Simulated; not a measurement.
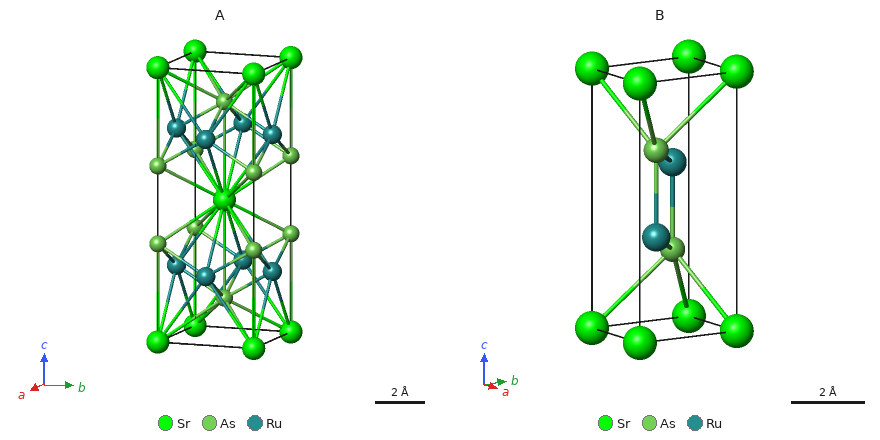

Two structures of SrAs2Ru2, each relaxed to rest (conventional cells in solid outline, small ones repeated, not to one scale). Method: DFT PBE, scalar-relativistic, plane waves, PAW, without spin polarisation.

Give the type and space group of each.

Answer. A: ThCr₂Si₂ type, I4/mmm. B: CaAl₂Si₂ type, P-3m1.

Which form lies lower?

Answer. A is lower, by 193 meV/atom at this level of theory (energies at zero smearing). Volumes: A 20.1, B 21.0 Å³/atom.

One or both may be structure types tried for this composition rather than known phases.

Of two timed runs behind this (inputs of 5 atoms), the shorter needed 1.9 min of wall time and the longer 2.1 min, on 1 to 2 threads of Arm Neoverse V1. The hosts were shared, and the program was a development build.
